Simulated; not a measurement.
## Run report: Al₁₆Au, single-point calculation

The run: single-point calculation of Al₁₆Au (slab, 17 atoms in the cell). Method and program: DFT PBE+D3(BJ), scalar-relativistic, plane waves, PAW, no spin polarisation.

The structure derives from an entry of the Crystallography Open Database. Figures and captions count atoms from 1; the log counts them from 0 in places.

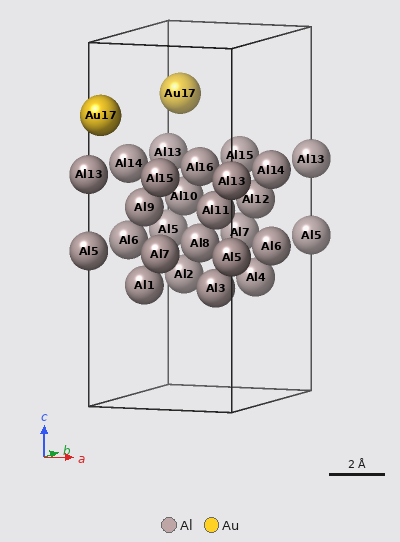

The structure (spheres-only view of the cell of the calculation, with the vacuum cut short, seen slightly off an axis; atoms are numbered from 1 in the order of the input).

### The input
```yaml
crystal:
  lattice:
    - [5.6324246412, 0.0, 0.0]
    - [0.0, 7.9654513166, 0.0]
    - [0.0, 0.0, 21.2293510975]
  atoms:
    - { symbol: Al, position: [0.25, 0.25, 0.1884183827] }
    - { symbol: Al, position: [0.25, 0.75, 0.1884183827] }
    - { symbol: Al, position: [0.75, 0.25, 0.1884183827] }
    - { symbol: Al, position: [0.75, 0.75, 0.1884183827] }
    - { symbol: Al, position: [0.0, 0.0, 0.2547466541] }
    - { symbol: Al, position: [0.0, 0.5, 0.2547466541] }
    - { symbol: Al, position: [0.5, 0.0, 0.2547466541] }
    - { symbol: Al, position: [0.5, 0.5, 0.2547466541] }
    - { symbol: Al, position: [0.25, 0.25, 0.3240951258] }
    - { symbol: Al, position: [0.25, 0.75, 0.3240951258] }
    - { symbol: Al, position: [0.75, 0.25, 0.3240951258] }
    - { symbol: Al, position: [0.75, 0.75, 0.3240951258] }
    - { symbol: Al, position: [0.0, 0.0, 0.3876402562] }
    - { symbol: Al, position: [0.0, 0.5, 0.3876402562] }
    - { symbol: Al, position: [0.5, 0.0, 0.3876402562] }
    - { symbol: Al, position: [0.5, 0.5, 0.3876402562] }
    - { symbol: Au, position: [0.0833333333, 0.0, 0.4912703667] }
basis:
  ecutwfc: 420
kpoints:
  mp_grid: { grid: [5, 4, 1] }
hamiltonian:
  xc: pbe
  dispersion: d3bj
scf:
  occupations: { method: gaussian, width: 0.1 }
output:
  forces: true
  eigenvalues: true
  write_density: true
  write_potential: true
  elf: true
  volumetric_format: npy
efield:
  axis: 3
  dipole_correction: true
  ramp_width: 0.04
```

Run as:
```bash
dft run input.yaml --threads 1 --pin off --max-ram 3072MiB --backend cpu --events-out ev --progress --plain --runs-dir out
```

### The program's output
```
Engine: dft, x86_64-unknown-linux-gnu
Pseudopotentials: kind: paw
Pseudopotential: Al, paw, valence charge 3, recommended cutoff 420 eV (normal), Al.paw
Pseudopotential: Au, paw, valence charge 19, recommended cutoff 420 eV (normal), Au.paw
Functional definition: PBE
  parameter kappa = 0.804
  parameter beta = 0.06672455060314922
  exchange = pbe_x(kappa = kappa, mu = beta*pi^2/3)
  correlation = pbe_c(beta = beta)
Crystal: 17 atoms, lattice volume = 952.451 Å³
Basis set: ecut = 420 eV, 18655 PW (Γ), exchange–correlation on 80×108×288 points (8 copies of the dense FFT grid, shifted against one another)
Bands: 51, of which v1, the nominal top of the filled ones, is band 34 counted from 1 (33 counted from 0)
Symmetry: 2 space group operations
Space group: Pm (ITA 6), of the structure as read, at distance tolerance 9.8e-5 Å
k-points: 9 of 20 (time reversal used)
Non-local potential: Al, projectors of the file, l = 0: 2, l = 1: 2, l = 2: 1
Non-local potential: Au, projectors of the file, l = 0: 3, l = 1: 2, l = 2: 2, l = 3: 1
PAW form: soft (Blöchl's): semilocal exchange-correlation on the pseudo side does not see the compensation charge
PAW one-centre angular grid: Al, 110 points (default); XC on 64 Gauss nodes
PAW one-centre angular grid: Au, 590 points (default); XC on 64 Gauss nodes
Initial density: superposition of atomic densities (neutral atoms: chi_scale 0, normalization atom), corrected by the library's trained network
Initial wavefunctions: pseudopotential atomic-orbital guess
Functional: x = pbe(κ = 0.804, μ = 0.2195149727645171), c = pbe(β = 0.06672455060314922)
SCF iter   1: F=—  HF=-21747.234583 eV  |F-HF|=—  |Δ(HF+E_count)|=         —  Δρ=1.75e-3  dr2=1.14e-1  ethr=1.77e-3  p=-0.067 e·Å  D=-1.27e-2 V/Å  ΔV_dip=0.27 eV  dr2_dipole=8.56e-4  V_vac-E_F(+/−)=4.23/3.96 eV  ⟨swp⟩=15.9  Hψ=3070  notcnv=0
efield: sawtooth ramp at fractional position 0.8198 (placed from the atoms, in the widest stretch of the axis that holds none; the zero of the levels goes with the place), width 0.0400; the density the first Hamiltonian is built on has a dipole p = -0.067 e·Å; the dipole correction subtracts the counter field D = -1.27e-2 V/Å, which shifts the + side's vacuum level by +0.27 eV against the − side's; the planar-averaged density in the ramp window peaks in size at 3.3e-5 e/Å³
preconditioner: auto → LDOS  [metal: Δε(μ)=0.029 eV  Ē_g=5.932 eV  σ=0.100 eV  W_gap=0.16  n_scr=88 (ndim 8)  ℏωp=9.2 eV  f_vac=0.548  D(μ)=7.93/eV (n_scr^D=28)  β→1.0]
SCF iter   2: F=—  HF=-21747.222565 eV  |F-HF|=—  |Δ(HF+E_count)|=   1.20e-2  Δρ=9.88e-4  dr2=2.30e-2  ethr=1.70e-4  p=-0.057 e·Å  D=-1.07e-2 V/Å  ΔV_dip=0.23 eV  dr2_dipole=1.63e-4  V_vac-E_F(+/−)=4.29/4.06 eV  ⟨swp⟩=2.0  Hψ=749  notcnv=0  defer=25
SCF iter   3: F=—  HF=-21747.220467 eV  |F-HF|=—  |Δ(HF+E_count)|=   2.10e-3  Δρ=5.42e-4  dr2=7.05e-3  ethr=3.43e-5  p=-0.053 e·Å  D=-1.00e-2 V/Å  ΔV_dip=0.21 eV  dr2_dipole=2.29e-4  V_vac-E_F(+/−)=4.27/4.06 eV  ⟨swp⟩=2.9  Hψ=695  notcnv=0  defer=25
SCF iter   4: F=—  HF=-21747.218909 eV  |F-HF|=—  |Δ(HF+E_count)|=   1.56e-3  Δρ=1.17e-4  dr2=4.30e-4  ethr=1.05e-5  p=-0.057 e·Å  D=-1.07e-2 V/Å  ΔV_dip=0.23 eV  dr2_dipole=2.08e-5  V_vac-E_F(+/−)=4.29/4.06 eV  ⟨swp⟩=2.3  Hψ=625  notcnv=0  defer=25
SCF iter   5: F=—  HF=-21747.218887 eV  |F-HF|=—  |Δ(HF+E_count)|=   2.22e-5  Δρ=5.06e-5  dr2=4.72e-5  ethr=6.42e-7  p=-0.057 e·Å  D=-1.08e-2 V/Å  ΔV_dip=0.23 eV  dr2_dipole=5.52e-6  V_vac-E_F(+/−)=4.29/4.06 eV  ⟨swp⟩=2.0  Hψ=640  notcnv=0  defer=25
SCF iter   6: F=—  HF=-21747.219510 eV  |F-HF|=—  |Δ(HF+E_count)|=   6.23e-4  Δρ=1.77e-5  dr2=5.80e-6  ethr=7.05e-8  p=-0.057 e·Å  D=-1.09e-2 V/Å  ΔV_dip=0.23 eV  dr2_dipole=8.13e-7  V_vac-E_F(+/−)=4.30/4.07 eV  ⟨swp⟩=2.0  Hψ=733  notcnv=0  defer=15
SCF iter   7: F=—  HF=-21747.219510 eV  |F-HF|=—  |Δ(HF+E_count)|=   5.40e-7  Δρ=3.85e-6  dr2=2.46e-7  ethr=8.66e-9  p=-0.058 e·Å  D=-1.09e-2 V/Å  ΔV_dip=0.23 eV  dr2_dipole=2.69e-8  V_vac-E_F(+/−)=4.30/4.07 eV  ⟨swp⟩=2.3  Hψ=624  notcnv=0  defer=14
SCF iter   8: F=-21747.219511 eV  HF=-21747.219511 eV  |F-HF|=3.43e-8  |Δ(HF+E_count)|=   4.60e-7  Δρ=1.39e-6  dr2=3.55e-8  ethr=1.49e-10  p=-0.058 e·Å  D=-1.09e-2 V/Å  ΔV_dip=0.23 eV  dr2_dipole=1.70e-9  V_vac-E_F(+/−)=4.30/4.07 eV  ⟨swp⟩=31.2  Hψ=4524  notcnv=0
SCF 1 converged in 8 iterations: F = -21747.219511 eV  dr2 = 3.55e-8
  greatest PAW one-centre occupation: 1.000 electrons in one spin orbital (limit 2), on the Au atom at site 16 (counted from 0), in its partial waves of l = 0
```

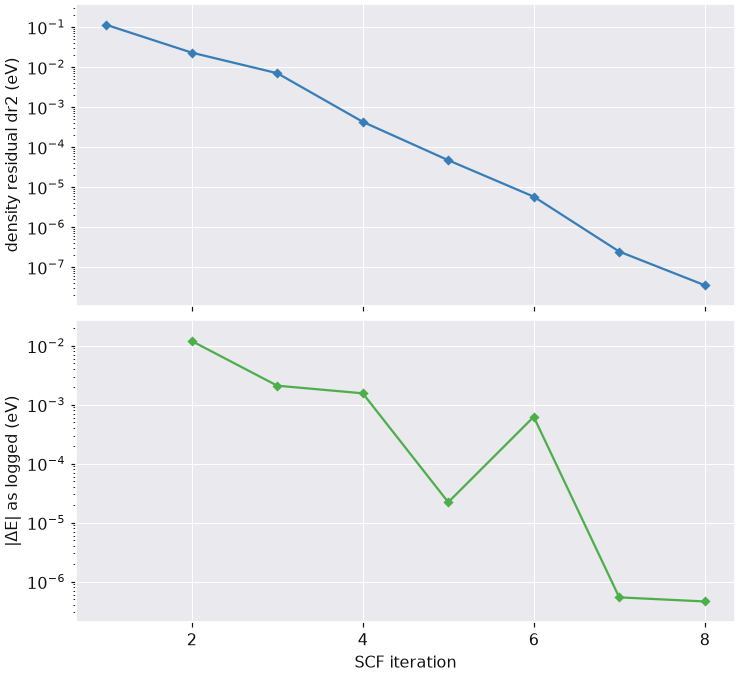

Convergence of the self-consistent field: density residual dr2 and size of the energy change against the SCF iteration. The residual falls at every step.

```
WARN: The output density's exchange-correlation potential varies sharply where the density is thin. Do not read a vacuum level from v_tot or v_xc, or from such a field of the output density. On a cell that repeats whose density bears no net charge and no dipole along the vacuum's axis use v_es (v_loc + v_h of the components); under efield.dipole_correction with no amplitude use v_es + v_field, which holds any external_charges[].barrier, or the levels of the report's work_function block, which leave it out; under a non-zero efield.amplitude the vacuum is tilted and has no level; on a cell that repeats and bears such a dipole with no correction it is tilted too, and efield.dipole_correction with no amplitude gives each side of its ramp a level where efield: is served; in a cell that repeats whose density bears a net charge (total_charge, or a fill off its count) it is curved and has none; of a slab under crystal.periodic whose density bears no net charge use v_es, which has a level on each side, short of where the two are joined; of another it falls or rises all the way out and has none; of a slab beside external_charges read slab_vacuum_level instead, which it has where they leave it neutral. The grid or the basis barely resolves most such structure, and the values can differ between equally converged runs; as a rule a tighter scf.convergence.dr2_threshold does not remove it. Where the density itself ripples (under the LDA too) a higher basis.ecutwfc lessens it. The files hold the spikes' plane waves up to the density's cutoff. Files: v_tot_of_output_density and the like, and their columns of v_z.tsv (output.write_potential); v_xc_of_output_density and the like, and their columns of v_comp_z.tsv (output.write_potential_components). Measured: with its Gaussian average of σ = 0.25 Å subtracted twice, the exchange-correlation potential is over 0.1 eV at 243 of the grid points where the equally averaged density (valence and model cores) is under 1e-3 e/Å³, and 0.318 eV at the most among them, at an averaged density of 1.0e-3 e/Å³. The input density's (outcome.potential() and, of a run that writes arrays, v_tot and v_xc) is over 0.1 eV, so measured, at 202 points of its own thin density, 0.317 eV at the most. See output.write_potential in the manual, Limitations
SCF converged after 8 iterations
Free energy (F): -21747.219511 eV
Harris-Foulkes:  -21747.219511 eV  (|F-HF|=3.43e-8)
Internal energy: -21747.177099 eV  (E = F + TS)
E sigma→0 (E₀):  -21747.198305 eV
Entropy (-TS):   -0.042411 eV (-2.495 meV/atom)
Fermi energy:    -0.337840 eV
Dipole field:    D = -0.010965 V/Å  (p = -0.057713 e·Å, saw-weighted, corrected)
Work function:   Φ+ = 4.2980 eV   Φ− = 4.0652 eV
Levels:          The Fermi level and band energies are counted from a zero that moves with the ramp; work functions are not
--- Per-component energies (eV) ---
  E_band       = -802.501820
  E_kinetic    = 952.356303
  E_local      = -16151.561540  (includes V_loc(G=0)·N_el)
  E_nonlocal   = 242.614533
  E_hartree    = 7648.591544
  E_xc         = -850.709088
  E_vxc        = -720.439235  (∫ρ·V_xc dr)
  E_paw        = -17185.019212  (= ΣΔE_a)
  E_vpaw       = -422.750206  (= ΣTr[D̂ρ^β])
  E_aug_tail   = 0.001386  (compensation charges beyond the density's cutoff)
  E_efield     = 0.000316  (sawtooth field / dipole correction)
  E_vefield    = 0.099182  (∫n·V_field dr)
  E_ewald      = 3600.213012
  E_disp       = -3.664353  (pairwise vdW)
  E_smearing   = -0.042411  (= −TS)
  E_closure    = 0.000000  (closes the sum)
  Σ components = -21747.219511   (vs F -21747.219511, Δ=0.00e0)
--- Forces (eV/Å), atoms counted from 1 ---
  atom   1  Al     0.02402476     0.00246029     0.17817428
  atom   2  Al     0.02402476    -0.00246029     0.17817428
  atom   3  Al    -0.00585823     0.01771075     0.16669910
  atom   4  Al    -0.00585823    -0.01771075     0.16669910
  atom   5  Al    -0.09499589     0.00000000    -0.18489987
  atom   6  Al    -0.03338286     0.00000000    -0.08810676
  atom   7  Al     0.11240715     0.00000000    -0.12414422
  atom   8  Al     0.01472949     0.00000000    -0.08167013
  atom   9  Al     0.08082931    -0.02538367    -0.07819960
  atom  10  Al     0.08082931     0.02538367    -0.07819960
  atom  11  Al    -0.05697838    -0.06934908    -0.06885296
  atom  12  Al    -0.05697838     0.06934908    -0.06885296
  atom  13  Al    -0.57447842     0.00000000    -1.15998690
  atom  14  Al    -0.00134510     0.00000000     0.04257866
  atom  15  Al     0.00538131     0.00000000     0.19416740
  atom  16  Al    -0.00466972     0.00000000    -0.00654829
  atom  17  Au     0.49227986     0.00000000     1.01302320
  max |Σ_I F_I| component: 5.47e-5 eV/Å
--- Band table (eV; the first three rows and the last of 9) ---
  k-point 0: bands = ["-105.0817", "-56.8237", "-56.4203", "-56.3858", "-10.7875", "-8.5631", "-8.4788", "-8.3864", "-6.3856", "-6.2289", "-6.1968", "-6.1194", "-5.3980", "-4.5570", "-4.4364", "-4.2305", "-4.1031", "-3.9460", "-3.8424", "-3.7675", "-3.7122", "-3.5218", "-3.4198", "-3.3050", "-2.9596", "-2.6990", "-2.4250", "-2.3047", "-2.0608", "-1.9408", "-1.0708", "-1.0603", "-0.9039", "-0.7346", "-0.4524", "-0.1919", "-0.1212", "0.7634", "0.8968", "1.4300", "1.5532", "1.6505", "1.6923", "1.7152", "1.7902", "1.8303", "2.2346", "2.5131", "2.6240", "3.0696", "3.4599"]
  k-point 1: bands = ["-105.0817", "-56.8237", "-56.4203", "-56.3858", "-10.6434", "-9.4997", "-8.2611", "-7.4694", "-6.8814", "-6.1445", "-6.0836", "-5.6353", "-5.0205", "-4.9957", "-4.9463", "-4.4081", "-4.2481", "-4.0557", "-3.8351", "-3.6254", "-3.4934", "-3.4861", "-3.3099", "-3.2685", "-2.9123", "-2.8562", "-2.5958", "-2.4127", "-2.3291", "-1.8198", "-1.4311", "-0.7254", "-0.3710", "-0.3443", "-0.3072", "-0.0530", "0.4106", "0.4655", "0.5038", "0.7989", "0.9120", "0.9696", "1.5011", "1.9818", "2.1926", "2.3868", "2.4657", "2.6455", "2.7196", "2.8567", "2.9107"]
  k-point 2: bands = ["-105.0817", "-56.8237", "-56.4203", "-56.3858", "-10.2170", "-10.2081", "-7.9240", "-7.7993", "-5.8578", "-5.6952", "-5.6859", "-5.6596", "-5.6340", "-5.6271", "-5.4009", "-4.6080", "-4.2899", "-4.1168", "-4.0006", "-3.3877", "-3.3837", "-3.3001", "-3.2384", "-3.1686", "-3.0604", "-2.9814", "-2.8997", "-2.5180", "-1.5839", "-1.2227", "-1.2157", "-1.1773", "-1.1681", "-0.4886", "-0.0735", "-0.0463", "-0.0073", "0.3385", "0.7491", "0.8574", "1.3735", "1.3843", "1.3844", "1.3958", "1.5996", "2.2699", "2.6016", "2.7795", "2.8563", "2.8635", "3.1762"]
  k-point 8: bands = ["-105.0817", "-56.8237", "-56.4203", "-56.3858", "-9.4826", "-9.4702", "-8.5666", "-8.5538", "-7.2320", "-7.0690", "-6.3387", "-6.1641", "-5.1411", "-4.9363", "-4.8802", "-4.2563", "-4.1346", "-4.0136", "-3.9172", "-3.8120", "-3.5650", "-3.3245", "-3.3036", "-2.9882", "-2.8907", "-2.3267", "-2.2552", "-1.9480", "-1.4610", "-1.4476", "-1.4252", "-1.3978", "-0.9253", "-0.3657", "0.1105", "0.6127", "0.9717", "1.0636", "1.2090", "1.2401", "1.4716", "1.5996", "2.1531", "2.2144", "2.2784", "2.4678", "2.9188", "2.9296", "3.1261", "3.2834", "3.6713"]
```

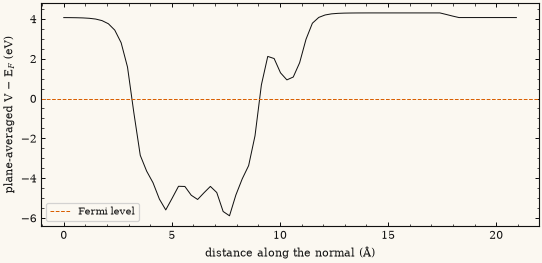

Plane average of the electrostatic potential energy of an electron across the cell, from the Fermi level. The vacuum level lies 4.30 eV above the Fermi level on the upper side and 4.07 eV on the lower.

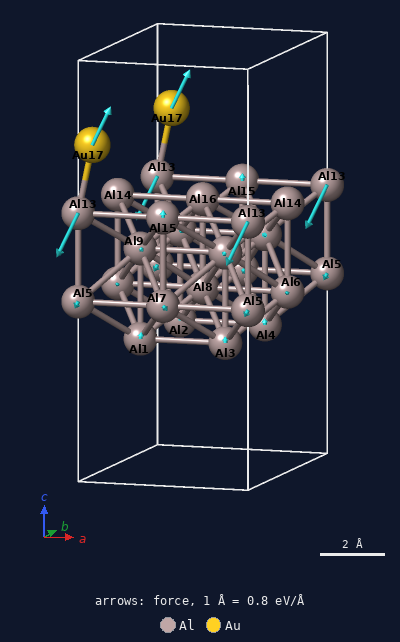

Forces on the atoms as teal arrows (ball-and-stick view of the cell of the calculation, with the vacuum cut short, seen slightly off an axis; atoms are numbered from 1 in the order of the input); the smallest are left out. The largest act on Al13 (1.29 eV/Å); Au17 (1.13 eV/Å). The geometry is not a stationary point of this energy.

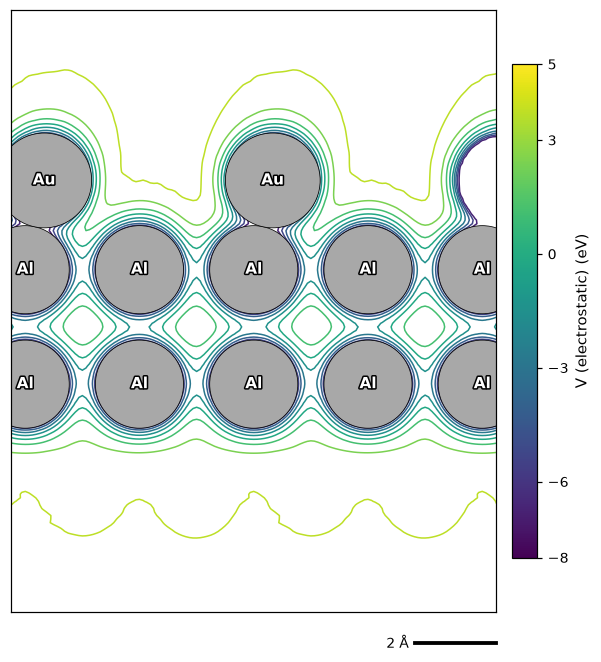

Electrostatic potential energy of an electron on the (010) plane of the calculation cell, a cut from vacuum to vacuum. Grey discs, where drawn, cover atomic cores. Atoms in the plane: Al and Au. The plotted fields are those of the smooth pseudo-waves, so they aren't physical inside the PAW spheres.

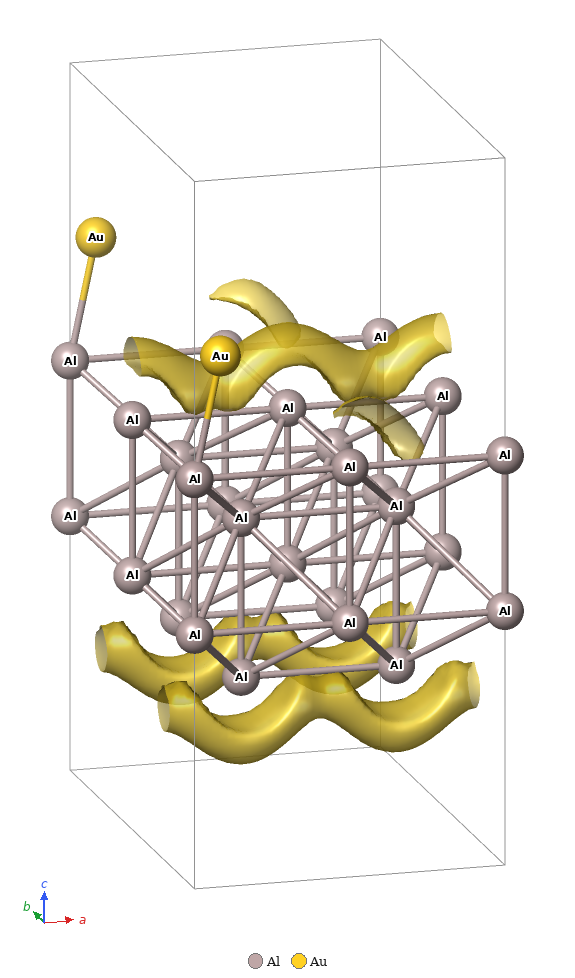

Isosurface of the ELF at 0.8 (yellow), seen slightly off an axis. Only the valence region is drawn (cores and ρ < 0.01 e/Å³ removed). Sticks mark near contacts. Counts are for one cell; the picture repeats the cell along the surface. Along the contacts the grid gives the following. Al–Au (2.25 Å): the ELF peaks at about 0.65 between the atoms. Al–Al (2.79 Å): the ELF peaks at about 0.75 between the atoms, which marks a shared electron pair.

### Key numbers

| quantity | value |
| --- | --- |
| outcome | converged |
| electrons treated | 67 |
| free energy | −21747.2195 eV |
| work function, top face | 4.30 eV |
| work function, bottom face | 4.07 eV |
| Fermi energy | −0.338 eV |
| gap on the k-point mesh | none (metallic) |
| work function (upper face) | 4.30 eV |
| largest force (length of the vector) | 1.294 eV/Å |
| hardware | 1 thread of Intel Xeon (Granite Rapids), 32 GiB of memory available, shared host |
| wall time | 29 s |
| peak memory | 0.98 GiB |

### Notes

The program warns: the exchange-correlation potential is rough where the density is thin. Spin–orbit coupling is left out, which matters for Au.
